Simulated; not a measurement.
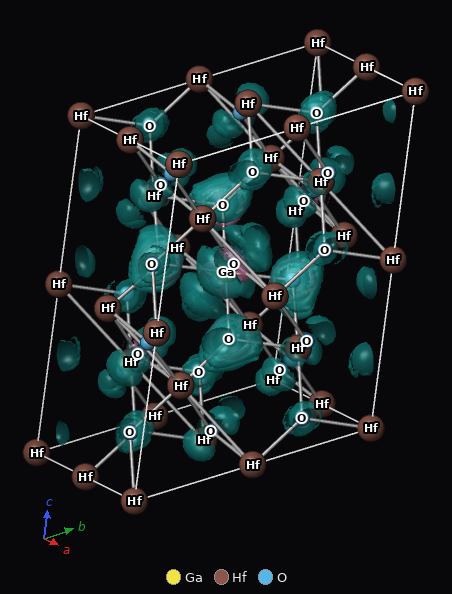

*Ga on a hafnium site in HfO2 (48-site supercell, charge −1 at the neutral defect's positions). Change of density from the neutral defect, for each electron added, positive where density is gained: teal surfaces at +0.004 and pink ones at −0.004 1/Å³, in the supercell (defect at the centre) seen slightly off an axis (the regions close to the nuclei are left out). Cores are masked to 0.8 Å (Ga), 1.0 Å (Hf) and 0.6 Å (O).*

Host space group P4_2/mnm; k mesh 2×2×1, Gaussian smearing of 0.05 eV; spin-polarised; the charge is compensated by a uniform background, with no correction for the cell's size. The host cell comes from a database of computed structures, not from a measurement. Periodic copies of the defect are only 7.5 Å apart, so its states may overlap. The defect started at one place with small seeded moments; other sites and spin states weren't tried.

Theory: DFT PBE, scalar-relativistic, plane waves, PAW.

The plotted fields are those of the smooth pseudo-waves, so they aren't physical inside the PAW spheres.

### Where does the charge come from or go?

The map is the change of the whole density, so it holds the host's screening as well as the carrier: about 15 % of it stands above the even share that like atoms far from the site hold, and about 25 % lies on the seven atoms within 2.1 Å of the site, out of 48. Shares are sums over atomic cells sized by the Bader volumes. The moment goes from 0.3 to 0.0 μB; a value that isn't whole means levels partly filled, by the smearing or over the k-points. The neutral cell has no gap at its Fermi level: its highest electrons sit in a partly filled band, so moments needn't be whole; PBE's narrow gaps, its spreading of carriers and the small cell can add to this.

Run times: 2 min (charged defect), 9.2 s (perfect supercell) and 2.1 min (neutral defect), on 4 threads of Intel(R) Xeon(R) 6975P-C (Granite Rapids), on a shared host.
